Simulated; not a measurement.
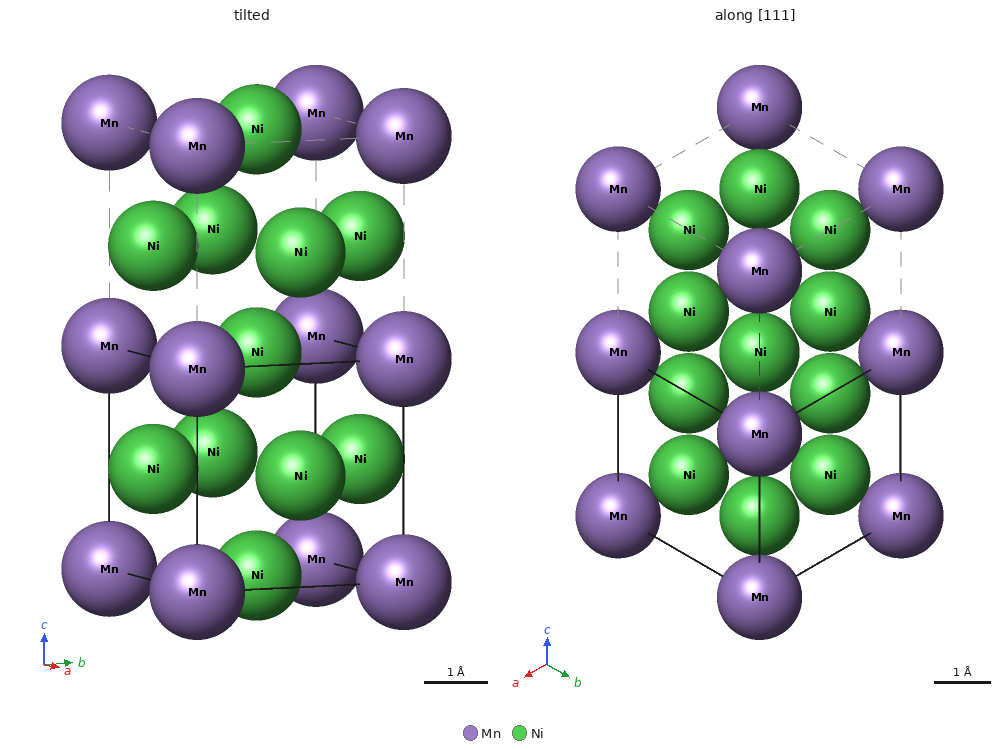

Crystal structure, spheres-only style, seen slightly off an axis and along [111]. A block of 1×1×2 cells is shown, with one conventional unit cell in solid outline. Cell: a = 3.593 Å, b = 3.593 Å, c = 3.593 Å, α = 90.00°, β = 90.00°, γ = 90.00°.

Characterise what is shown.

- The compound is MnNi$_{3}$.
- The atoms follow space group Pm-3m (No. 221); the Bravais lattice is primitive cubic.
- The structure type is Cu₃Au (L1₂) type.
- The cell comprises 1 formula unit: 1 Mn, 3 Ni.
- The coordination shell of Mn holds twelve Ni in a cuboctahedral arrangement at about 2.5 Å. Ni sits among eight Ni and four Mn in a cuboctahedral arrangement (about 2.5 Å to Ni, 2.5 Å to Mn).

Provenance: a structure as deposited in the Crystallography Open Database. Earlier steps of the study, as a rule a relaxation of our own, may have changed the cell and positions, so they can lie some per cent off the listed ones. It went into a calculation with the program.

Cost: the run behind this (4 atoms in its input) took 51 s on 2 threads of Intel Xeon 6975P-C (Granite Rapids), with a peak memory of 0.82 GiB. The host was shared, and the program was a development build.
